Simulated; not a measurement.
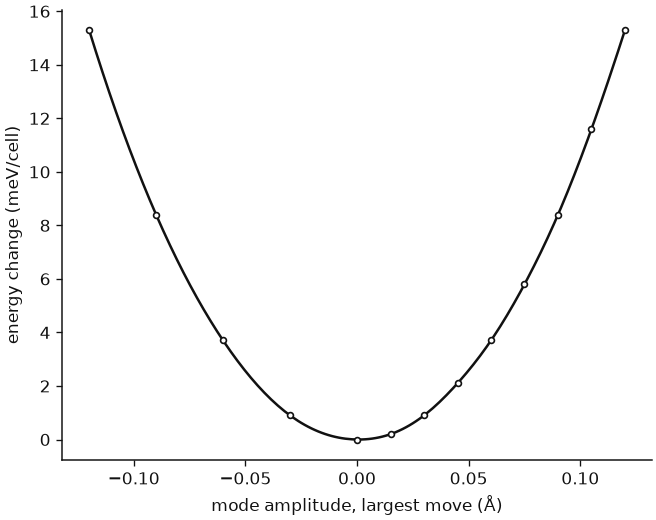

Plotted: energy change against mode amplitude for Al₂O₃, space group Pnnm (No. 58).

The given structure:
```
CELL_PARAMETERS angstrom
4.59259 0.00000 0.00000
0.00000 9.57312 0.00000
0.00000 0.00000 2.97459
ATOMIC_POSITIONS crystal
Al 0.41388 0.33100 0.50000
Al 0.58612 0.66900 0.50000
Al 0.91388 0.16900 0.00000
Al 0.08612 0.83100 0.00000
O 0.73156 0.22269 0.50000
O 0.00000 0.00000 0.00000
O 0.76844 0.72269 0.00000
O 0.23156 0.27731 0.00000
O 0.26844 0.77731 0.50000
O 0.50000 0.50000 0.50000
```

Displacement pattern for amplitude 1 (x, y, z for each atom, in the order of the cell):
```json
{"atom": "Al1", "x": "0.00", "y": "0.00", "z": "-1.00"}
{"atom": "Al2", "x": "0.00", "y": "0.00", "z": "1.00"}
{"atom": "Al3", "x": "0.00", "y": "0.00", "z": "-1.00"}
{"atom": "Al4", "x": "0.00", "y": "0.00", "z": "1.00"}
{"atom": "O5", "x": "0.00", "y": "0.00", "z": "-0.98"}
{"atom": "O6", "x": "0.00", "y": "0.00", "z": "0.00"}
{"atom": "O7", "x": "0.00", "y": "0.00", "z": "0.98"}
{"atom": "O8", "x": "0.00", "y": "0.00", "z": "-0.98"}
{"atom": "O9", "x": "0.00", "y": "0.00", "z": "0.98"}
{"atom": "O10", "x": "0.00", "y": "0.00", "z": "0.00"}
```

Method: a normal mode of the cell frozen into a crystal at growing amplitude, by plane-wave density functional theory with PAW datasets, free energies less that of the undisturbed cell, pressure positive in compression; scalar-relativistic. Level: LDA, no spin polarisation.

```json
{"setting": "wave cutoff", "value": "420 eV"}
{"setting": "k mesh", "value": "6×4×8"}
{"setting": "occupations", "value": "Gaussian"}
{"setting": "smearing width", "value": "0.05 eV"}
{"setting": "k shift", "value": "(0, 0, 0) (mesh steps)"}
{"setting": "start", "value": "relaxed"}
```

The points at mode amplitude −0.09, −0.03, 0.06 and 0.12 follow from computed ones by symmetry.

From this curve and the settings, what does the calculation give for the force along the mode, pressure and gap on the k mesh at the same points?

The force along the mode falls from 0.2678 eV/Å at mode amplitude −0.120 Å to −0.2678 eV/Å at 0.120 Å, and changes sign near 0.000 Å. The pressure goes from −0.356 GPa at mode amplitude −0.120 Å to −0.356 GPa at 0.120 Å, not monotonically, with a high of −0.030 GPa at 0.000 Å. The gap on the k mesh stays open and runs from 3.442 eV at mode amplitude −0.120 Å to 3.442 eV at 0.120 Å, with its largest value, 3.474 eV, at 0.000 Å.

| mode amplitude, largest move (Å) | force along the mode (eV/Å) | pressure (GPa) | gap on the k mesh (eV) |
| --- | --- | --- | --- |
| −0.120 | 0.2678 | −0.356 | 3.442 |
| −0.090 | 0.1926 | −0.214 | 3.456 |
| −0.060 | 0.1245 | −0.112 | 3.466 |
| −0.030 | 0.0609 | −0.051 | 3.472 |
| 0.000 | 0.0000 | −0.030 | 3.474 |
| 0.015 | −0.0306 | −0.035 | 3.473 |
| 0.030 | −0.0609 | −0.051 | 3.472 |
| 0.045 | −0.0927 | −0.076 | 3.469 |
| 0.060 | −0.1245 | −0.112 | 3.466 |
| 0.075 | −0.1579 | −0.158 | 3.461 |
| 0.090 | −0.1926 | −0.214 | 3.456 |
| 0.105 | −0.2296 | −0.280 | 3.450 |
| 0.120 | −0.2678 | −0.356 | 3.442 |

Run times: 9 of the runs behind this (LDA single point; inputs of 10 atoms) took 2 to 13 s of wall time each (median 11 s), on 2 threads of AMD EPYC 9R45 (Zen 5) or Intel Xeon Platinum 8488C (Sapphire Rapids). Launch command: `dft run input.yaml --threads 2 --pin off --max-ram 5120MiB --backend cpu --events-out ev --progress --plain --runs-dir out`. The hosts were shared, and the program was a development build.
